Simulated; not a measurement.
System: La$_{2}$Co$_{3}$ (amorphous cell), 15 atoms in the cell.

```xyz
15
Lattice="6.6613 0.0000 0.0000 0.0000 6.6613 0.0000 0.0000 0.0000 6.6613" Properties=species:S:1:pos:R:3 pbc="T T T"
Co    2.8532    1.3746    2.3201
Co    6.5014    4.1552    3.3404
Co    3.7209    1.1105    4.6993
Co    3.1973    5.7130    3.8872
Co    2.8264    2.1599    6.5920
Co    4.9099    6.7092    2.6219
Co    6.1520    5.6457    0.8693
Co    3.9795    0.2731    0.4581
Co    2.5631    3.0717    4.2791
La    4.3953    3.6944    2.1724
La    1.3636    4.9226    5.5791
La    4.7312    4.3633    5.5170
La    0.1121    1.7357    0.7556
La    0.0937    1.4718    4.1555
La    1.6045    5.3493    2.1409
```

Computed with an electronic-structure code: DFT PBE, scalar-relativistic, plane waves, PAW, spin-polarised, 2×2×2 k mesh, 420 eV cutoff, Gaussian smearing of 0.05 eV.

What does the calculation give for the electronic structure?

It is a metal. The density of states at the Fermi level isn't well fixed here: the k mesh is coarse, and within 0.3 eV it runs from 16 to 22 per eV and cell. By projected weight, the states within 0.3 eV of the Fermi level are Co 3d (65 %) and La 5d (25 %). The two spin channels differ: the cell has a net moment of 6.5 μB, with spin up in the majority. Over the range shown, the centre of the Co 3d weight lies 1.3 eV below the Fermi level, and about 80 % of the shell is filled.

The run may have settled in a state above the lowest, so this need not be the ground state. The atoms aren't at rest in this cell (largest force 0.9 eV/Å), so the relaxed material can differ. Some starting moments didn't survive the run.

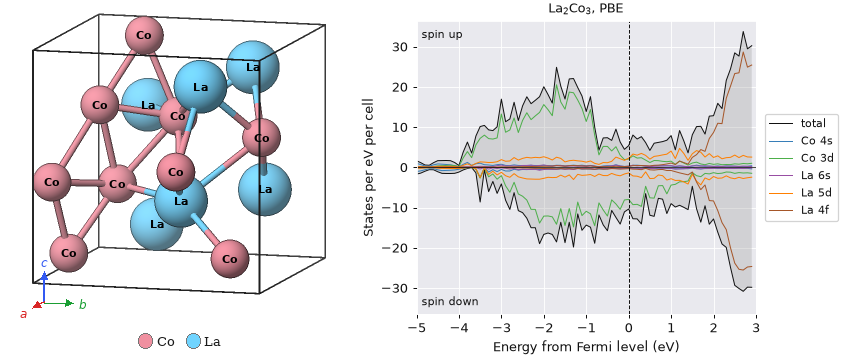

Density of states, beside the structure. Energies are counted from the Fermi level. The partial curves are projected on Löwdin-orthogonalised atomic shells. Spin-down states are drawn negative.

Timing: the PBE single point behind this (15 atoms in its input) took 47 s (wall time) on 8 threads of Arm Neoverse V1, with a peak memory of 2.5 GiB. Command: `dft run input.yaml --threads 8 --pin off --max-ram 14336MiB --backend cpu --events-out ev --progress --plain --runs-dir out`. The host was shared, and the program was a development build.
